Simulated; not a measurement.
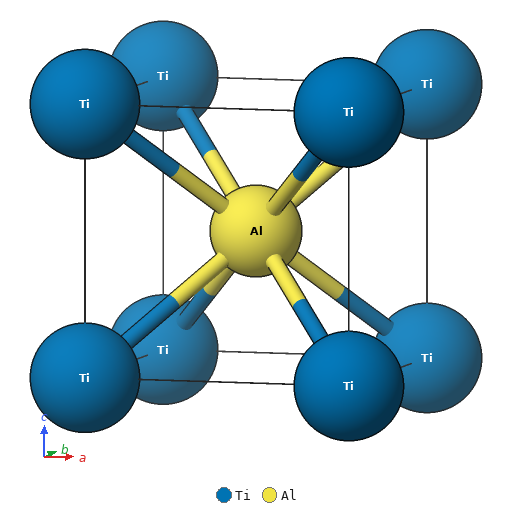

System: TiAl, space group Pm-3m (No. 221). The picture shows the cell.

The given structure:
```xyz
2
Lattice="3.1565 0.0000 0.0000 0.0000 3.1565 0.0000 0.0000 0.0000 3.1565" Properties=species:S:1:pos:R:3 pbc="T T T"
Ti    0.0000    0.0000    0.0000
Al    1.5782    1.5782    1.5782
```

Method: all atoms of one element of a crystal moved along a line, all else fixed, by plane-wave density functional theory with PAW datasets, free energies less that of the undisturbed cell; scalar-relativistic. Level: PBEsol, no spin polarisation.

```tsv
setting	value
wave cutoff	420 eV
k mesh	20×20×20
occupations	Gaussian
smearing width	0.15 eV
k shift	(0, 0, 0) (mesh steps)
start	relaxed
moved element	Al
direction	(-1, 0, 0) (Cartesian unit vector)
```

The points at displacement −0.075, −0.025, 0.05 and 0.1 follow from computed ones by symmetry.

Predict the energy change and force along the direction (sum over moved atoms) against displacement. The displacement takes the values −0.1000, −0.0750, −0.0500, −0.0250, 0.0000, 0.0125, 0.0250, 0.0375, 0.0500, 0.0625, 0.0750, 0.0875, 0.1000 Å.

The energy change is 0.0330 eV/cell at displacement −0.1000 Å and 0.0330 eV/cell at 0.1000 Å; the lowest computed point is at displacement 0.0000 Å (0.0000 eV/cell), in a single well. The force along the direction (sum over moved atoms) falls from 0.66 eV/Å at displacement −0.1000 Å to −0.66 eV/Å at 0.1000 Å, and changes sign near 0.000 Å. The harmonic force constant k (E = k x²/2 near the start) is 6.61 eV/Å².

| displacement (Å) | energy change (eV/cell) | force along the direction (sum over moved atoms) (eV/Å) |
| --- | --- | --- |
| −0.1000 | 0.0330 | 0.66 |
| −0.0750 | 0.0186 | 0.50 |
| −0.0500 | 0.0083 | 0.33 |
| −0.0250 | 0.0021 | 0.17 |
| 0.0000 | 0.0000 | 0.00 |
| 0.0125 | 0.0005 | −0.08 |
| 0.0250 | 0.0021 | −0.17 |
| 0.0375 | 0.0046 | −0.25 |
| 0.0500 | 0.0083 | −0.33 |
| 0.0625 | 0.0129 | −0.41 |
| 0.0750 | 0.0186 | −0.50 |
| 0.0875 | 0.0253 | −0.58 |
| 0.1000 | 0.0330 | −0.66 |

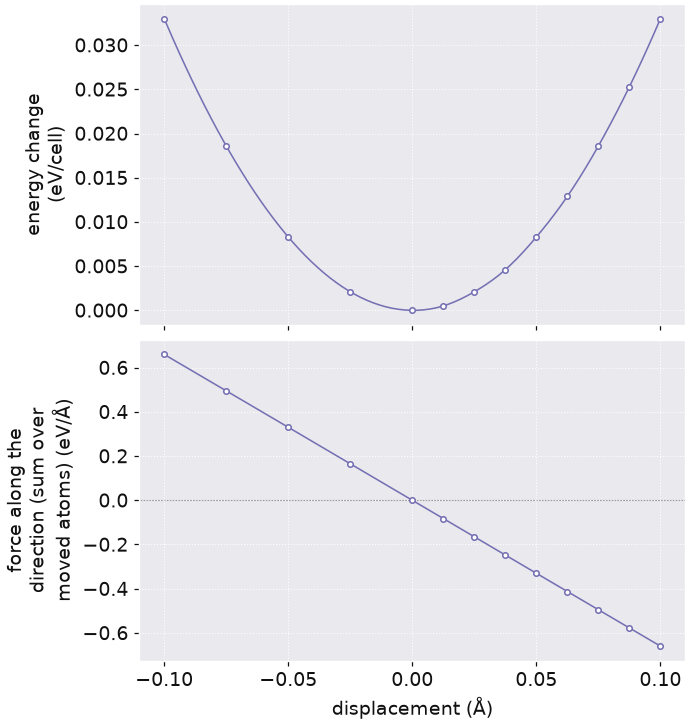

Time and hardware: 9 of the runs behind this (PBEsol single point; inputs of 2 atoms) needed 2.5 to 12 s of wall time each (median 9.3 s), on one thread of AMD EPYC 9R45 (Zen 5). Launch command: `dft run input.yaml --threads 1 --pin off --max-ram 2560MiB --backend cpu --events-out ev --progress --plain --runs-dir out`. The hosts were shared with other jobs. The program was a development build.
